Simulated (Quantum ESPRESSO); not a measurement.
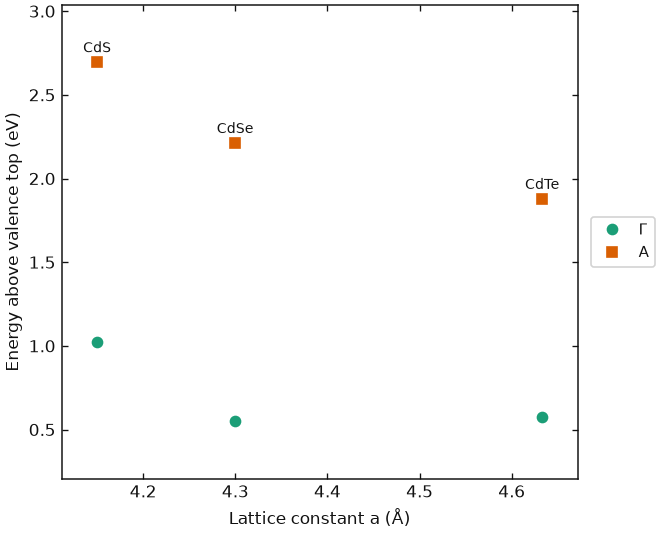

Lowest conduction level at each named k point, counted from the valence-band top at Γ, for three wurtzite crystals against the lattice constant, each in its database cell. All by Quantum ESPRESSO with PBEsol, without spin-orbit coupling, no moments; potentials: GBRV 1.5 PBEsol.

Q: How does the value at Γ change from S to Te?

A: CdS 1.03, CdSe 0.55 and CdTe 0.58 eV: it falls by 0.45 eV overall, and CdSe and CdTe lie too close to rank.

Q: With the valence top at Γ, which of these have their lowest conduction level there too?

A: CdS, CdSe and CdTe (direct among these points).

| compound | a (Å) | k mesh | Γ (eV) | A (eV) |
| --- | --- | --- | --- | --- |
| CdS | 4.150 | 7×7×4 | 1.03 | 2.70 |
| CdSe | 4.300 | 7×7×4 | 0.55 | 2.21 |
| CdTe | 4.633 | 7×7×4 | 0.58 | 1.88 |

LDA, GGA and most meta-GGA functionals understate gaps. Spin-orbit coupling is left out, which matters for Te and Se. The usual form of CdTe is zincblende. The cells aren't all at rest for this functional, so they lie at different pressures.

Timing: 3 timed runs behind this (PBEsol single point; inputs of 4 atoms) took 38 to 42 s of wall time each, on 2 MPI ranks of various AMD EPYC, Arm Neoverse and Intel Xeon processors. The hosts were shared with other jobs, which can slow a run. Quantum ESPRESSO was version 7.5.
